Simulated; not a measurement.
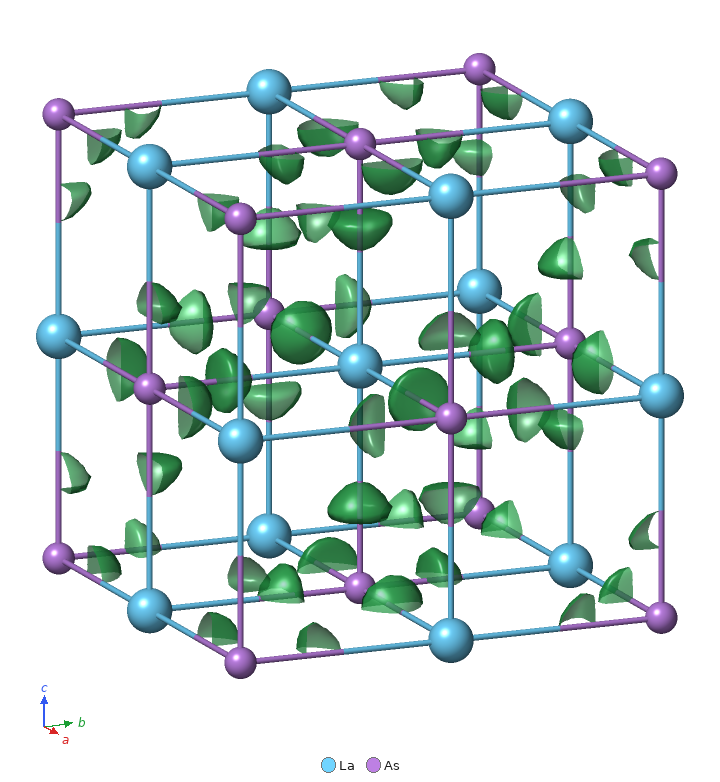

*LaAs. Deformation density (self-consistent density less superposed neutral spherical atoms): green surfaces at +0.04, none at −0.04 e/Å³, in the conventional cell seen slightly off an axis (the regions close to the nuclei are left out). Cores are masked to 1.0 Å (La) and 0.8 Å (As).*

Space group Fm-3m.

All numbers below come from DFT PBE, scalar-relativistic, plane waves, PAW.

Core electrons are frozen (PAW), so the fields are smoothed inside the atomic spheres.

```xyz
8
Lattice="6.1510 0.0000 0.0000 0.0000 6.1510 0.0000 0.0000 0.0000 6.1510" Properties=species:S:1:pos:R:3 pbc="T T T"
La    3.0755    0.0000    0.0000
La    0.0000    3.0755    0.0000
La    0.0000    0.0000    3.0755
La    3.0755    3.0755    3.0755
As    0.0000    0.0000    0.0000
As    3.0755    3.0755    0.0000
As    3.0755    0.0000    3.0755
As    0.0000    3.0755    3.0755
```

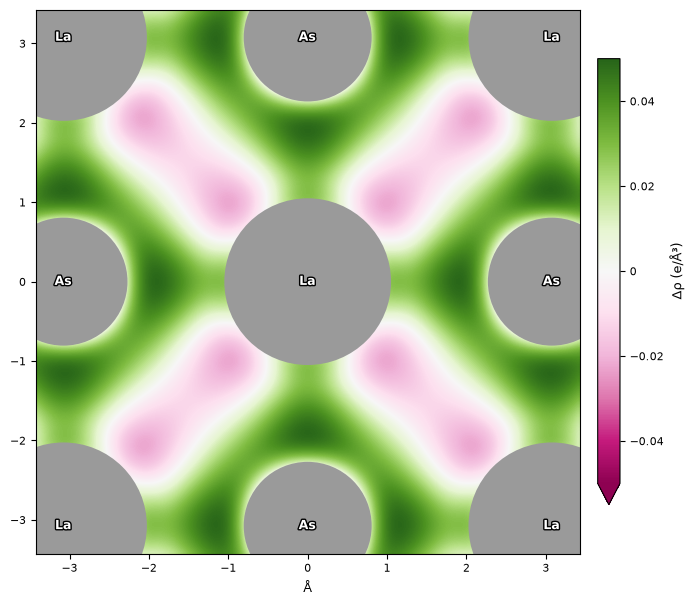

The same field as a map on the (100) plane of the conventional cell, with grey discs over the atomic cores.

Q: Where does charge go when the atoms form this crystal?

A: As–La (3.08 Å): Δρ is +0.04 e/Å³ at the midpoint.
- Over the whole cell, outside the masked cores, the largest gain, 0.05 e/Å³, lies 1.2 Å from an arsenic nucleus, and the largest loss, 0.03 e/Å³, lies 1.5 Å from a lanthanum nucleus.
- The rearranged charge, half the integral of |Δρ|, is about 0.25 e an atom.
- Bader charges: La +1.56 and As −1.56 e.

Timing: the run behind this (2 atoms in its input) took 17 s of wall time on one thread of Arm Neoverse N1, with a peak memory of 0.37 GiB. Launch command: `dft run input.yaml --threads 1 --pin off --max-ram 2560MiB --backend cpu --events-out ev --progress --plain --runs-dir out`. The host was shared, so the time is rough. The program was a development build.
